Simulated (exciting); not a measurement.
## A series of single points on TiPd

System: TiPd (P4/mmm, 2 atoms in the cell).
Method: Kohn-Sham DFT of a periodic cell, PBEsol, all-electron LAPW+lo, shipped species files, no spin polarisation (exciting sodium).

The 7 runs differ only in the geometry, by an even scaling of the cell at fixed fractional positions. The structure derives from a Materials Project entry.

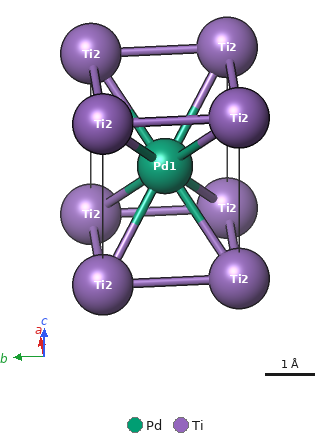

Figure 1. The structure of run 4 (ball-and-stick view of the cell of the calculation, seen at an oblique angle; atoms are numbered from 1 in the order of the input). An atom can appear more than once, as a periodic image.

### Input of run 4
```
<input>
  <title>TiPd</title>
  <structure speciespath="./" tshift="false">
    <crystal scale="1">
      <basevect>5.319029206108 0.000000000000 0.000000000000</basevect>
      <basevect>0.000000000000 5.319029206108 0.000000000000</basevect>
      <basevect>0.000000000000 0.000000000000 7.305235675972</basevect>
    </crystal>
    <species speciesfile="Pd.xml" rmt="2.3">
      <atom coord="0.500000000000 0.500000000000 0.500000000000"/>
    </species>
    <species speciesfile="Ti.xml" rmt="2">
      <atom coord="0.000000000000 0.000000000000 0.000000000000"/>
    </species>
  </structure>
  <groundstate do="fromscratch" ngridk="9 9 7" rgkmax="9" gmaxvr="14" lmaxapw="10" lmaxmat="10" lmaxvr="8" xctype="GGA_PBE_SOL" stype="Fermi Dirac" swidth="0.00183747" nempty="18" ValenceRelativity="iora*" epsengy="1e-05" epspot="1e-05" maxscl="60" tforce="true" outputlevel="normal"/>
</input>
```

Command:
```bash
OMP_NUM_THREADS=1 exciting_smp
```

Run 6 has the same physical settings and fractional positions; its lattice vectors (Å) are:
```
   2.851749    0.000000    0.000000
   0.000000    2.851749    0.000000
   0.000000    0.000000    3.916635
```

### Results, with one run withheld

| run | volume per atom (Å³) | free energy per atom, from the lowest run given (meV) |
| --- | --- | --- |
| 1 | 14.395 | 12.84 |
| 2 | 14.701 | 2.75 |
| 3 | 15.007 | 0.00 |
| 4 | 15.313 | 4.11 |
| 5 | 15.620 | 14.36 |
| 6 | 15.926 | ? |
| 7 | 16.232 | 50.28 |

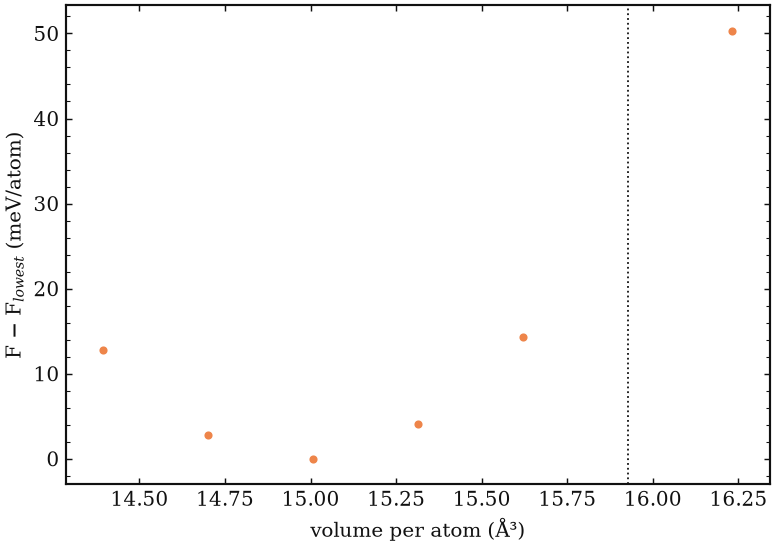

Figure 2. Free energy per atom of the runs given; the dotted line marks run 6.

Fit the runs given and predict run 6.

A cubic polynomial in V^(−2/3) (the Birch–Murnaghan form), fitted to the 6 runs given, misses them by at most 0.06 meV per atom. With x = V^(−2/3) − 0.16303 Å⁻², it reads F = 1.7534 − 2182.2 x + 6.7408e+05 x² + 8.159e+05 x³ (meV per atom). At run 6 it gives 29.88 meV per atom, and the run itself gives 30.20. The fit has its minimum at 14.969 Å³ per atom, where V d²F/dV² gives 175 GPa. Cell shape and fractional positions are held, so this is the stiffness under even scaling; the relaxed bulk modulus wasn't computed.

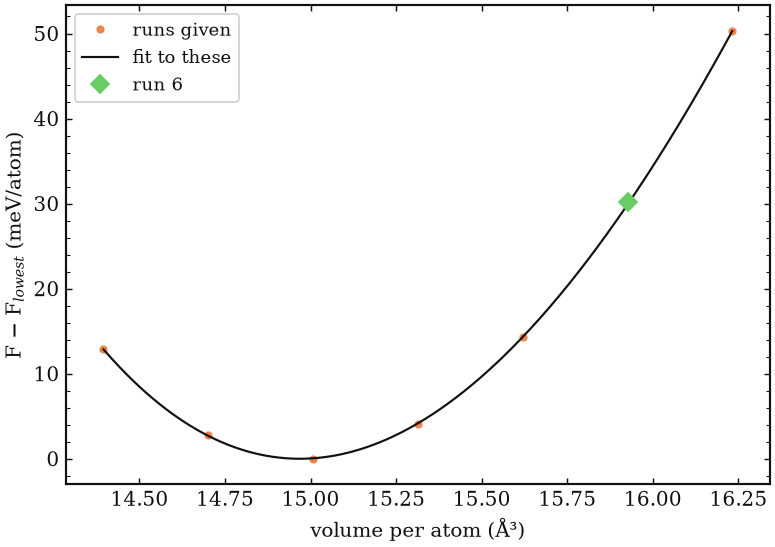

Figure 3. The fit and the withheld run.

### Some lines of the output (run 6)
```
[...]
 DOS at Fermi energy (states/Ha/cell)       :        65.35252984
 Absolute change in total energy   (target) :  0.116840E-04  ( 0.100000E-04)
 Total energy                               :     -5897.52697309
 Fermi energy                               :         0.37226594
 DOS at Fermi energy (states/Ha/cell)       :        65.35258084
 Absolute change in total energy   (target) :  0.105751E-04  ( 0.100000E-04)
 Total energy                               :     -5897.52696993
 DOS at Fermi energy (states/Ha/cell)       :        65.35255738
 Absolute change in total energy   (target) :  0.315859E-05  ( 0.100000E-04)
 Total energy                               :     -5897.52697052
 DOS at Fermi energy (states/Ha/cell)       :        65.35255145
 Absolute change in total energy   (target) :  0.582665E-06  ( 0.100000E-04)
 Total energy                               :     -5897.52697047
 DOS at Fermi energy (states/Ha/cell)       :        65.35255481
```

Wall time of the runs with 2 atoms in the input: PBEsol equation of state (6 runs), 2.8 to 3.8 min each; PBEsol single point, 3.5 min. They ran on one thread of Arm Neoverse V1. This isn't a like-for-like benchmark. The hosts were shared with other jobs.
